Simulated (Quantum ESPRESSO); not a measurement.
# MnS (P6_3mc) in Quantum ESPRESSO: further runs

One crystal, MnS, is run at these levels: LDA; tasks: single point, equation of state.

Program: Quantum ESPRESSO 7.5. These are calculated values, not measurements. Logs are shortened: lines on timing, memory, paths and dates and some standing lists are left out, and cuts for length are marked.

## 1. Starting point

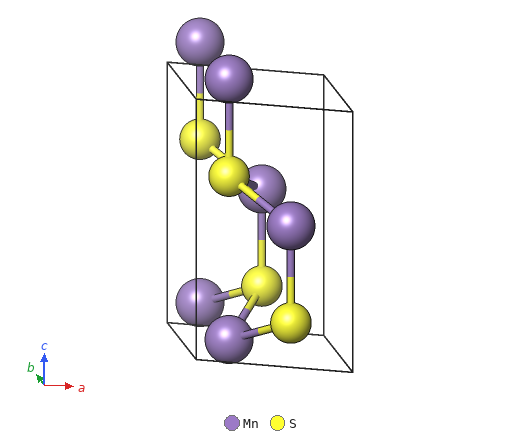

The structure, seen slightly off an axis (manganese light purple, sulfur yellow).

The cell is a database's computed one.

## 2. Single point, LDA, collinear spin, ferromagnetic start, 20.18 Å³/atom

Contents of pw.in:

```
&CONTROL
  calculation = 'scf'
  prefix = 'pwscf'
  outdir = './tmp'
  pseudo_dir = './pseudo'
  tstress = .true.
  disk_io = 'nowf'
/
&SYSTEM
  ibrav = 0
  nat = 4
  ntyp = 2
  ecutwfc = 45
  ecutrho = 360
  nbnd = 33
  occupations = 'smearing'
  smearing = 'fd'
  degauss = 0.00367493
  nspin = 2
  starting_magnetization(1) = 0.2667
  starting_magnetization(2) = 0
/
&ELECTRONS
  conv_thr = 8d-10
  electron_maxstep = 120
  mixing_beta = 0.3
/
ATOMIC_SPECIES
Mn    54.9380 mn_lda_v1.5.uspp.F.UPF
S     32.0600 s_lda_v1.4.uspp.F.UPF
CELL_PARAMETERS angstrom
   3.8728690338    0.0000000000    0.0000000000
  -1.9364345170    3.3540029688    0.0000000000
   0.0000000000    0.0000000000    6.2130531654
ATOMIC_POSITIONS crystal
Mn     0.6666666667    0.3333333333    0.4988446700
Mn     0.3333333333    0.6666666667    0.9988446700
S      0.3333333333    0.6666666667    0.6261543000
S      0.6666666667    0.3333333333    0.1261543000
K_POINTS automatic
8 8 4 0 0 0
```

Potentials or basis: GBRV 1.5 LDA.

Started as:

```console
OMP_NUM_THREADS=1 mpirun -n 2 pw.x -nk 2 -in pw.in > pw.out
```

pw.out:

```text
This program is part of the open-source Quantum ESPRESSO suite
     for quantum simulation of materials; please cite
[... 13 lines left out ...]
     --------------------
     sticks:   dense  smooth     PW     G-vecs:    dense   smooth      PW
     Sum        1333     673    199                62831    22215    3609

     Using Slab Decomposition

     bravais-lattice index     =            0
     lattice parameter (alat)  =       7.3187  a.u.
     unit-cell volume          =     544.6254 (a.u.)^3
     number of atoms/cell      =            4
     number of atomic types    =            2
     number of electrons       =        42.00
     number of Kohn-Sham states=           33
     kinetic-energy cutoff     =      45.0000  Ry
     charge density cutoff     =     360.0000  Ry
     scf convergence threshold =      8.0E-10
     mixing beta               =       0.3000
     number of iterations used =            8  plain     mixing
     Exchange-correlation=  SLA  PZ   NOGX NOGC
                           (   1   1   0   0   0   0   0)

     celldm(1)=   7.318662  celldm(2)=   0.000000  celldm(3)=   0.000000
     celldm(4)=   0.000000  celldm(5)=   0.000000  celldm(6)=   0.000000

     crystal axes: (cart. coord. in units of alat)
               a(1) = (   1.000000   0.000000   0.000000 )
               a(2) = (  -0.500000   0.866025   0.000000 )
               a(3) = (   0.000000   0.000000   1.604251 )

     reciprocal axes: (cart. coord. in units 2 pi/alat)
               b(1) = (  1.000000  0.577350 -0.000000 )
               b(2) = (  0.000000  1.154701  0.000000 )
               b(3) = (  0.000000 -0.000000  0.623344 )

     PseudoPot. # 1 for Mn read from file:
     mn_lda_v1.5.uspp.F.UPF
     Pseudo is Ultrasoft + core correction, Zval = 15.0
     Generated by new atomic code, or converted to UPF format
     Using radial grid of  859 points,  6 beta functions with:
                l(1) =   0
                l(2) =   0
                l(3) =   1
                l(4) =   1
                l(5) =   2
                l(6) =   2
     Q(r) pseudized with  8 coefficients,  rinner =    0.950   0.950   0.950
                                                       0.950   0.950

     PseudoPot. # 2 for S  read from file:
     s_lda_v1.4.uspp.F.UPF
     Pseudo is Ultrasoft + core correction, Zval =  6.0
     Generated by new atomic code, or converted to UPF format
     Using radial grid of  907 points,  6 beta functions with:
                l(1) =   0
                l(2) =   0
                l(3) =   1
                l(4) =   1
                l(5) =   2
                l(6) =   2
     Q(r) pseudized with  8 coefficients,  rinner =    1.300   1.300   1.300
                                                       1.300   1.300

     atomic species   valence    mass     pseudopotential
     Mn               15.00    54.93800     Mn( 1.00)
     S                 6.00    32.06000     S ( 1.00)

     Starting magnetic structure
     atomic species   magnetization
     Mn              0.267
     S               0.000

     12 Sym. Ops. (no inversion) found ( 6 have fractional translation)

   Cartesian axes

     site n.     atom                  positions (alat units)
         1        Mn     tau(   1) = (   0.5000000   0.2886751   0.8002720  )
         2        Mn     tau(   2) = (  -0.0000000   0.5773503   1.6023973  )
         3        S      tau(   3) = (  -0.0000000   0.5773503   1.0045085  )
         4        S      tau(   4) = (   0.5000000   0.2886751   0.2023831  )

     number of k points=    30  Fermi-Dirac smearing, width (Ry)=  0.0037
                       cart. coord. in units 2pi/alat
        k(    1) = (   0.0000000   0.0000000   0.0000000), wk =   0.0039062
        k(    2) = (   0.0000000   0.0000000   0.1558360), wk =   0.0078125
        k(    3) = (   0.0000000   0.0000000  -0.3116720), wk =   0.0039062
        k(    4) = (   0.0000000   0.1443376   0.0000000), wk =   0.0234375
        k(    5) = (   0.0000000   0.1443376   0.1558360), wk =   0.0468750
        k(    6) = (   0.0000000   0.1443376  -0.3116720), wk =   0.0234375
[... 22 lines left out ...]
        k(   29) = (   0.2500000   0.5773503   0.1558360), wk =   0.0468750
        k(   30) = (   0.2500000   0.5773503  -0.3116720), wk =   0.0234375

     Dense  grid:    62831 G-vectors     FFT dimensions: (  45,  45,  72)

     Smooth grid:    22215 G-vectors     FFT dimensions: (  32,  32,  54)

     Check: negative core charge=   -0.000010
     Generating pointlists ...
     new r_m :   0.2466 (alat units)  1.8050 (a.u.) for type    1
     new r_m :   0.2466 (alat units)  1.8050 (a.u.) for type    2

     Initial potential from superposition of free atoms

     starting charge      40.9998, renormalised to      42.0000
     Starting wfcs are   34 randomized atomic wfcs

     Self-consistent Calculation

     iteration #  1     ecut=    45.00 Ry     beta= 0.30
[... 36 lines left out ...]
    -5.3675  -5.3675   1.9885   1.9885   3.3511   3.3511   3.4737   3.4737
     5.2458   5.2458   5.3344   5.3344   5.9299   5.9299   7.0651   7.0651
     7.1106   7.1106  11.4803  11.4803  13.5695  13.5695  15.6803  15.6804
    15.9618

          k = 0.0000-0.5774 0.0000 (  2766 PWs)   bands (ev):

   -72.8560 -72.8559 -41.9698 -41.9691 -41.9672 -41.9659 -41.9536 -41.9517
    -5.4348  -5.1507   2.1196   2.3520   3.0776   3.3526   3.4419   3.7413
     5.0136   5.1841   5.3395   5.5051   5.5687   5.6692   6.0822   6.0933
     7.2816   7.7003  11.7523  12.0112  12.6677  14.4858  14.9946  16.0599
    16.1582

          k = 0.0000-0.5774 0.1558 (  2776 PWs)   bands (ev):

   -72.8559 -72.8559 -41.9698 -41.9693 -41.9670 -41.9661 -41.9532 -41.9519
    -5.3876  -5.1858   1.9471   2.1255   3.2279   3.3948   3.4688   3.6646
     5.1851   5.3181   5.3504   5.4461   5.5325   5.6341   6.3606   6.3761
     7.3449   7.4637  11.2978  11.7684  13.6258  13.8357  14.9203  15.3755
    16.6063

          k = 0.0000-0.5774-0.3117 (  2780 PWs)   bands (ev):

   -72.8559 -72.8559 -41.9696 -41.9696 -41.9665 -41.9665 -41.9525 -41.9525
    -5.2806  -5.2806   1.8759   1.8759   3.4022   3.4022   3.5133   3.5133
     5.3836   5.3836   5.4004   5.4004   5.5321   5.5321   6.9183   6.9183
     7.0555   7.0555  11.3631  11.3631  13.4282  13.4282  16.0344  16.0344
    16.0868

          k = 0.1250 0.2165 0.0000 (  2772 PWs)   bands (ev):

   -72.8561 -72.8559 -41.9675 -41.9668 -41.9663 -41.9655 -41.9553 -41.9505
    -5.9630  -5.2512   2.3004   2.7548   3.0382   3.2264   3.2537   3.4785
     4.9113   5.0372   5.2335   5.4270   5.7116   6.5614   6.8821   7.5840
     8.2729   8.3281  11.0409  12.4677  13.2271  13.7017  14.6904  14.9531
    15.8811
[... 107 lines left out ...]
   -72.8559 -72.8559 -41.9690 -41.9690 -41.9677 -41.9677 -41.9524 -41.9524
    -5.2240  -5.2240   2.1592   2.1592   2.9291   2.9291   3.6892   3.6892
     5.0927   5.0927   5.5107   5.5107   5.7411   5.7411   6.1891   6.1891
     7.1533   7.1533  12.5360  12.5360  13.7005  13.7005  14.6324  14.6324
    16.5971

 ------ SPIN DOWN ----------

          k = 0.0000 0.0000 0.0000 (  2791 PWs)   bands (ev):

   -68.5696 -68.5692 -37.8141 -37.8099 -37.8099 -37.8085 -37.8085 -37.8056
    -5.8883  -5.0622   2.4962   4.5367   4.5444   4.5444   4.5957   4.5957
     8.2898   8.2898   8.6644   8.8481   8.8481  10.1055  10.1390  10.1390
    11.0731  11.3398  11.3398  12.1605  14.8784  14.8784  15.2578  16.0881
    16.4023

          k = 0.0000 0.0000 0.1558 (  2773 PWs)   bands (ev):
[... 81 lines left out ...]
   -68.5693 -68.5693 -37.8148 -37.8148 -37.8103 -37.8103 -37.8084 -37.8084
    -5.0631  -5.0631   2.7043   2.7043   4.4157   4.4157   4.5693   4.5693
     8.2999   8.2999   8.7660   8.7660   9.0097   9.0097   9.7256   9.7256
     9.8655   9.8655  12.6863  12.6863  14.7634  14.7634  16.3702  16.3703
    16.7762

          k = 0.0000-0.5774 0.0000 (  2766 PWs)   bands (ev):

   -68.5693 -68.5692 -37.8154 -37.8142 -37.8115 -37.8105 -37.8096 -37.8078
    -5.1257  -4.8533   2.7211   3.1399   3.7709   4.4269   4.5333   4.6200
     7.8050   8.0279   8.5584   8.7554   8.8169   9.0764   9.1170   9.4900
    10.1547  10.2081  12.8540  13.2103  13.9940  15.6057  15.7671  16.9521
    17.0241

          k = 0.0000-0.5774 0.1558 (  2776 PWs)   bands (ev):

   -68.5693 -68.5692 -37.8157 -37.8148 -37.8112 -37.8099 -37.8096 -37.8078
    -5.0811  -4.8878   2.5633   2.8529   4.0682   4.5424   4.5577   4.6036
     7.9946   8.2391   8.6304   8.7789   8.7856   8.9518   9.3417   9.4334
    10.0125  10.1111  12.5004  13.1291  14.7246  14.9430  15.9459  16.2663
    17.3087

          k = 0.0000-0.5774-0.3117 (  2780 PWs)   bands (ev):

   -68.5692 -68.5692 -37.8156 -37.8156 -37.8105 -37.8105 -37.8084 -37.8084
    -4.9794  -4.9794   2.5383   2.5383   4.4667   4.4667   4.5693   4.5693
     8.3464   8.3464   8.7448   8.7448   8.8575   8.8575   9.6328   9.6328
     9.6827   9.6827  12.6771  12.6771  14.6975  14.6975  16.7204  16.7204
    16.9188

          k = 0.1250 0.2165 0.0000 (  2772 PWs)   bands (ev):

   -68.5695 -68.5692 -37.8133 -37.8116 -37.8110 -37.8103 -37.8090 -37.8062
    -5.6366  -4.9502   2.8682   3.7911   3.9655   4.5130   4.5389   4.6231
     7.9672   8.1387   8.4180   8.9365   9.0743   9.5978   9.6571  10.3722
    10.7871  10.9424  11.7150  13.4555  14.1590  14.6235  15.4506  15.8714
    16.7780
[... 107 lines left out ...]
   -68.5692 -68.5692 -37.8149 -37.8149 -37.8122 -37.8122 -37.8080 -37.8080
    -4.9245  -4.9245   2.8395   2.8395   3.7099   3.7099   4.8030   4.8030
     8.1219   8.1219   8.6926   8.6926   9.0606   9.0606   9.2879   9.2879
     9.8703   9.8703  13.7590  13.7590  14.7248  14.7248  15.5176  15.5176
    17.3878

     the Fermi energy is     7.9755 ev

!    total energy              =    -470.60847383 Ry
     estimated scf accuracy    <          5.9E-11 Ry
     smearing contrib. (-TS)   =      -0.00232981 Ry
     internal energy E=F+TS    =    -470.60614402 Ry

     The total energy is F=E-TS. E is the sum of the following terms:
     one-electron contribution =    -305.66397819 Ry
     hartree contribution      =     164.89217459 Ry
     xc contribution           =     -69.51813405 Ry
     ewald contribution        =    -260.31620637 Ry

     total magnetization       =     9.06 Bohr mag/cell
     absolute magnetization    =     9.06 Bohr mag/cell

     convergence has been achieved in  14 iterations

     Computing stress (Cartesian axis) and pressure

     negative rho (up, down):  0.000E+00 2.758E-04
          total   stress  (Ry/bohr**3)                   (kbar)     P=      -25.34
  -0.00024132  -0.00000000  -0.00000000          -35.50       -0.00       -0.00
  -0.00000000  -0.00024132  -0.00000000           -0.00      -35.50       -0.00
   0.00000000   0.00000000  -0.00003415            0.00        0.00       -5.02

=------------------------------------------------------------------------------=
   JOB DONE.
=------------------------------------------------------------------------------=
```

Wall time 55 s (2 MPI ranks of Intel Xeon Platinum 8488C (Sapphire Rapids), shared host); peak memory 0.44 GiB.

Results:

| Property | Result |
| --- | --- |
| Free energy | -6402.9545 eV |
| Pressure | -2.5 GPa |
| Band gap on the k mesh | none (metal or under the smearing width) |
| Net moment | 9.06 μB per cell |
| Absolute moment | 9.06 μB per cell |
| Site moments | Mn +3.77; S +0.10 μB |
| Valence electrons inside the program's atomic spheres | Mn 12.81; S 3.90 |

Caveat: only a ferromagnetic start was run, and an antiferromagnetic order may lie lower in energy.

## 3. Single point, LDA, collinear spin, ferromagnetic start, 20.61 Å³/atom

Edit pw.in of step 2 so:

```diff
@@ -31,5 +31,5 @@
 CELL_PARAMETERS angstrom
-   3.8728690338    0.0000000000    0.0000000000
-  -1.9364345170    3.3540029688    0.0000000000
-   0.0000000000    0.0000000000    6.2130531654
+   3.9001436580    0.0000000000    0.0000000000
+  -1.9500718291    3.3776234863    0.0000000000
+   0.0000000000    0.0000000000    6.2568085025
 ATOMIC_POSITIONS crystal
```

Potentials or basis: GBRV 1.5 LDA.

Started as:

```console
OMP_NUM_THREADS=1 mpirun -n 2 pw.x -nk 2 -in pw.in > pw.out
```

It took 57 s on 2 MPI ranks of Intel Xeon Platinum 8488C (Sapphire Rapids), shared host; peak memory 0.46 GiB.

The run converged. Its results:

```yaml
Free_energy: -6402.9264 eV
Pressure: -2.9 GPa
Band_gap_on_the_k_mesh: none (metal or under the smearing width)
Net_moment: 9.29 μB per cell
Absolute_moment: 9.29 μB per cell
Site_moments: Mn +3.86; S +0.12 μB
Valence_electrons_inside_the_program's_atomic_spheres: Mn 12.83; S 3.94
```

Caveat: only a ferromagnetic start was run, and an antiferromagnetic order may lie lower in energy.

## 4. Single point, LDA, collinear spin, ferromagnetic start, 21.03 Å³/atom

Edit pw.in of step 3 so:

```diff
@@ -31,5 +31,5 @@
 CELL_PARAMETERS angstrom
-   3.9001436580    0.0000000000    0.0000000000
-  -1.9500718291    3.3776234863    0.0000000000
-   0.0000000000    0.0000000000    6.2568085025
+   3.9270420505    0.0000000000    0.0000000000
+  -1.9635210253    3.4009181775    0.0000000000
+   0.0000000000    0.0000000000    6.2999602696
 ATOMIC_POSITIONS crystal
```

Started as:

```console
OMP_NUM_THREADS=1 mpirun -n 2 pw.x -nk 2 -in pw.in > pw.out
```

Run time: 57 s. Hardware: 2 MPI ranks of Intel Xeon Platinum 8488C (Sapphire Rapids), shared host; peak memory 0.46 GiB.

The run converged. Its results:

```yaml
Free_energy: -6402.8939 eV
Pressure: -3.4 GPa
Band_gap_on_the_k_mesh: none (metal or under the smearing width)
Net_moment: 9.48 μB per cell
Absolute_moment: 9.48 μB per cell
Site_moments: Mn +3.94; S +0.12 μB
Valence_electrons_inside_the_program's_atomic_spheres: Mn 12.84; S 3.98
```

Caveat: only a ferromagnetic start was run, and an antiferromagnetic order may lie lower in energy.

## 5. Single point, LDA, collinear spin, ferromagnetic start, 21.46 Å³/atom

Edit pw.in of step 4 so:

```diff
@@ -31,5 +31,5 @@
 CELL_PARAMETERS angstrom
-   3.9270420505    0.0000000000    0.0000000000
-  -1.9635210253    3.4009181775    0.0000000000
-   0.0000000000    0.0000000000    6.2999602696
+   3.9535769233    0.0000000000    0.0000000000
+  -1.9767884617    3.4238980514    0.0000000000
+   0.0000000000    0.0000000000    6.3425288600
 ATOMIC_POSITIONS crystal
```

Started as:

```console
OMP_NUM_THREADS=1 mpirun -n 2 pw.x -nk 2 -in pw.in > pw.out
```

Wall time 50 s (2 MPI ranks of Intel Xeon Platinum 8488C (Sapphire Rapids), shared host); peak memory 0.48 GiB.

It converged, with:

```yaml
Free_energy: -6402.8549 eV
Pressure: -4.1 GPa
Band_gap_on_the_k_mesh: none (metal or under the smearing width)
Net_moment: 9.61 μB per cell
Absolute_moment: 9.61 μB per cell
Site_moments: Mn +4.00; S +0.13 μB
Valence_electrons_inside_the_program's_atomic_spheres: Mn 12.86; S 4.02
```

Caveat: only a ferromagnetic start was run, and an antiferromagnetic order may lie lower in energy.

## 6. Single point, LDA, collinear spin, ferromagnetic start, 21.89 Å³/atom

Edit pw.in of step 5 so:

```diff
@@ -31,5 +31,5 @@
 CELL_PARAMETERS angstrom
-   3.9535769233    0.0000000000    0.0000000000
-  -1.9767884617    3.4238980514    0.0000000000
-   0.0000000000    0.0000000000    6.3425288600
+   3.9797603150    0.0000000000    0.0000000000
+  -1.9898801575    3.4465735338    0.0000000000
+   0.0000000000    0.0000000000    6.3845335865
 ATOMIC_POSITIONS crystal
```

Potentials or basis: GBRV 1.5 LDA.

Started as:

```console
OMP_NUM_THREADS=1 mpirun -n 2 pw.x -nk 2 -in pw.in > pw.out
```

Wall time 62 s (2 MPI ranks of Intel Xeon Platinum 8488C (Sapphire Rapids), shared host); peak memory 0.48 GiB.

It converged, with:

* Free energy: -6402.8086 eV
* Pressure: -4.8 GPa
* Band gap on the k mesh: none (metal or under the smearing width)
* Net moment: 9.72 μB per cell
* Absolute moment: 9.72 μB per cell
* Site moments: Mn +4.05; S +0.14 μB
* Valence electrons inside the program's atomic spheres: Mn 12.88; S 4.06

Caveat: only a ferromagnetic start was run, and an antiferromagnetic order may lie lower in energy.

## 7. Single point, LDA, collinear spin, ferromagnetic start, 22.32 Å³/atom

Edit pw.in of step 6 so:

```diff
@@ -31,5 +31,5 @@
 CELL_PARAMETERS angstrom
-   3.9797603150    0.0000000000    0.0000000000
-  -1.9898801575    3.4465735338    0.0000000000
-   0.0000000000    0.0000000000    6.3845335865
+   4.0056036386    0.0000000000    0.0000000000
+  -2.0028018193    3.4689545085    0.0000000000
+   0.0000000000    0.0000000000    6.4259927585
 ATOMIC_POSITIONS crystal
```

Started as:

```console
OMP_NUM_THREADS=1 mpirun -n 2 pw.x -nk 2 -in pw.in > pw.out
```

Wall time 60 s (2 MPI ranks of Intel Xeon Platinum 8488C (Sapphire Rapids), shared host); peak memory 0.5 GiB.

Results (log left out):

```yaml
Free_energy: -6402.7546 eV
Pressure: -5.5 GPa
Band_gap_on_the_k_mesh: none (metal or under the smearing width)
Net_moment: 9.79 μB per cell
Absolute_moment: 9.79 μB per cell
Site_moments: Mn +4.09; S +0.14 μB
Valence_electrons_inside_the_program's_atomic_spheres: Mn 12.89; S 4.09
```

Caveat: only a ferromagnetic start was run, and an antiferromagnetic order may lie lower in energy.

## 8. Single point, LDA, collinear spin, ferromagnetic start, 22.75 Å³/atom

Edit pw.in of step 7 so:

```diff
@@ -31,5 +31,5 @@
 CELL_PARAMETERS angstrom
-   4.0056036386    0.0000000000    0.0000000000
-  -2.0028018193    3.4689545085    0.0000000000
-   0.0000000000    0.0000000000    6.4259927585
+   4.0311177254    0.0000000000    0.0000000000
+  -2.0155588628    3.4910503559    0.0000000000
+   0.0000000000    0.0000000000    6.4669237522
 ATOMIC_POSITIONS crystal
```

Started as:

```console
OMP_NUM_THREADS=1 mpirun -n 2 pw.x -nk 2 -in pw.in > pw.out
```

Wall time 55 s (2 MPI ranks of Intel Xeon Platinum 8488C (Sapphire Rapids), shared host); peak memory 0.5 GiB.

Results (log left out):

```
Free energy                                           : -6402.6929 eV
Pressure                                              : -6.2 GPa
Band gap on the k mesh                                : none (metal or under the smearing width)
Net moment                                            : 9.85 μB per cell
Absolute moment                                       : 9.85 μB per cell
Site moments                                          : Mn +4.13; S +0.14 μB
Valence electrons inside the program's atomic spheres : Mn 12.91; S 4.12
```

Caveat: only a ferromagnetic start was run, and an antiferromagnetic order may lie lower in energy.

## 9. Equation of state, LDA, collinear spin, ferromagnetic start

Potentials or basis: GBRV 1.5 LDA.

This step only gathers the single runs of the series.

Results:

- Equilibrium volume: outside the volumes run

Energy against volume, from the lowest point:
| volume (Å³/atom) | energy (meV/atom) |
| --- | --- |
| 20.176 | 0.00 |
| 20.606 | 7.01 |
| 21.035 | 15.14 |
| 21.464 | 24.90 |
| 21.893 | 36.48 |
| 22.323 | 49.98 |
| 22.752 | 65.39 |

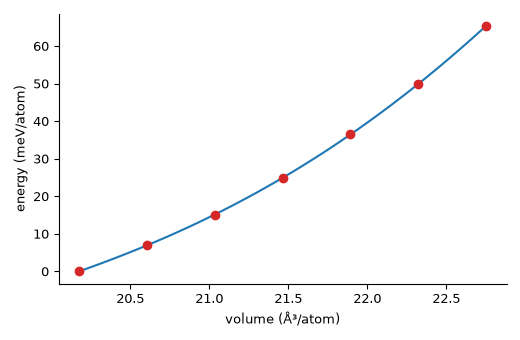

The points and the Birch-Murnaghan fit.
